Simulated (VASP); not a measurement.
## A series of single points on Se

System: Se (Pm-3m, 1 atom in the cell).
Method: Kohn-Sham DFT of a periodic cell, PBE, VASP PAW PBE potentials, recommended, no spin polarisation (VASP 6.6.1).

The 7 runs differ only in the geometry, by an even scaling of the cell at fixed fractional positions. The structure derives from a Materials Project entry.

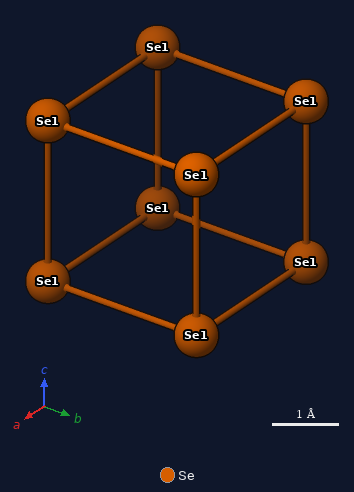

Figure 1. The structure of run 4 (ball-and-stick view of the cell of the calculation, seen at an oblique angle; atoms are numbered from 1 in the order of the input).

**INCAR of run 4**
```
PREC = Accurate ; ENCUT = 520
EDIFF = 1E-7 ; ISMEAR = -1
SIGMA = 0.05 ; LREAL = False
LASPH = True ; NELM = 80
ALGO = Normal ; ISIF = 2
LWAVE = False ; LCHARG = True
GGA = PE ; LELF = True
LVHAR = True ; NBANDS = 9
```

**KPOINTS of run 4**
```
regular mesh
0
Gamma
  9 9 9
```

**POSCAR of run 4**
```
Se
1.0
    2.8105630200      0.0000000000      0.0000000000
    0.0000000000      2.8105630200      0.0000000000
    0.0000000000      0.0000000000      2.8105630200
Se
1
Direct
    0.0000000000      0.0000000000      0.0000000000
```

Command:
```bash
cat potpaw_PBE.64/Se/POTCAR > POTCAR
mpirun -np 1 vasp_std > vasp.out
```

Lattice vectors (Å) and fractional positions of run 4:
```
   2.810563    0.000000    0.000000
   0.000000    2.810563    0.000000
   0.000000    0.000000    2.810563
Se  0.000000  0.000000  0.000000
```

Run 5 has the same physical settings and fractional positions; its lattice vectors (Å) are:
```
   2.829177    0.000000    0.000000
   0.000000    2.829177    0.000000
   0.000000    0.000000    2.829177
```

**Results, with one run withheld**

```tsv
run	volume per atom (Å³)	free energy per atom, from the lowest run given (meV)	pressure (GPa)
1	20.869	41.74	7.52
2	21.313	23.76	5.49
3	21.757	11.10	3.67
4	22.201	3.23	2.04
5	22.645	?	?
6	23.089	0.00	−0.78
7	23.533	3.85	−1.98
```

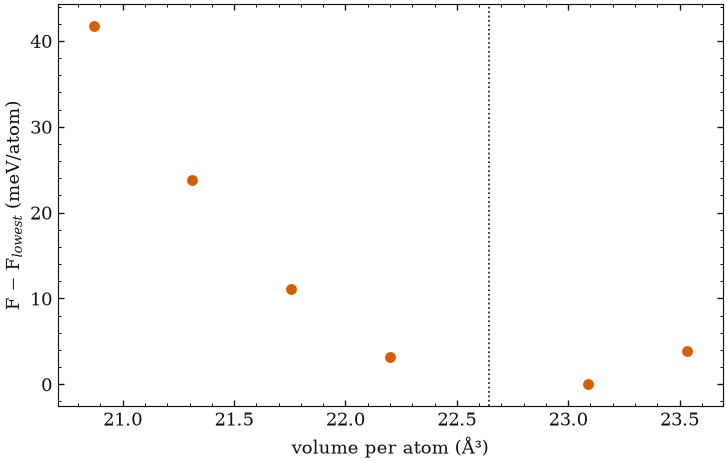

Figure 2. Free energy per atom of the runs given; the dotted line marks run 5.

Fit the runs given and predict run 5.

A cubic polynomial in V^(−2/3) (the Birch–Murnaghan form), fitted to the 6 runs given, misses them by under 0.01 meV per atom. With x = V^(−2/3) − 0.12700 Å⁻², it reads F = 4.6972 + 3928.2 x + 7.2472e+05 x² + 8.3357e+05 x³ (meV per atom). At run 5 it gives −0.33 meV per atom, and the run itself gives −0.33. The slope of the fit gives a pressure −dF/dV of 0.56 GPa there, and the run prints 0.56 GPa. The fit has its minimum at 22.825 Å³ per atom, where V d²F/dV² gives 69.2 GPa: the bulk modulus at this level, since symmetry fixes the shape and the positions.

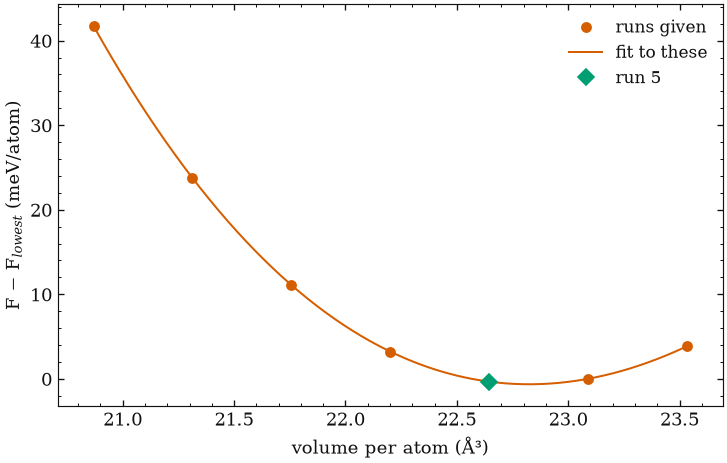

Figure 3. The fit and the withheld run.

**OSZICAR and lines of OUTCAR (run 5)**
```
N       E                     dE             d eps       ncg     rms          rms(c)
DAV:   1     0.999305498190E+01    0.99931E+01   -0.27383E+03   630   0.557E+02
DAV:   2    -0.295771751670E+01   -0.12951E+02   -0.12234E+02   841   0.743E+01
DAV:   3    -0.332642931348E+01   -0.36871E+00   -0.35052E+00   812   0.115E+01
DAV:   4    -0.332711011223E+01   -0.68080E-03   -0.68066E-03   860   0.561E-01
DAV:   5    -0.332711064070E+01   -0.52846E-06   -0.52823E-06   776   0.139E-02    0.370E+00
DAV:   6    -0.333053674097E+01   -0.34261E-02   -0.76977E-04   743   0.202E-01    0.221E+00
DAV:   7    -0.333302333242E+01   -0.24866E-02   -0.18124E-03   652   0.308E-01    0.491E-02
DAV:   8    -0.333308635802E+01   -0.63026E-04   -0.84478E-05   741   0.620E-02    0.649E-03
DAV:   9    -0.333309078152E+01   -0.44235E-05   -0.36006E-06   747   0.125E-02    0.403E-03
DAV:  10    -0.333309172895E+01   -0.94743E-06   -0.21640E-06   681   0.792E-03    0.142E-03
DAV:  11    -0.333309174153E+01   -0.12575E-07   -0.41190E-08   704   0.116E-03
   1 F= -.33330917E+01 E0= -.33298459E+01  d E =-.649164E-02
[... from OUTCAR:]
  free energy    TOTEN  =        -3.33309174 eV
  energy without entropy =       -3.32660010  energy(sigma->0) =       -3.32984592
 E-fermi :   4.6728     XC(G=0):  -9.9050     alpha+bet : -9.4817
  free  energy   TOTEN  =        -3.3330917415 eV
  energy  without entropy=       -3.3266000995  energy(sigma->0) =       -3.32984592
```

Wall-clock times: PBE single point, 6.2 s; PBE equation of state (6 runs), 6.7 to 11 s each. They ran on one MPI rank of AMD EPYC 7R43 (Zen 3). The times give a sense of scale, and aren't a controlled comparison. The hosts were shared with other jobs.
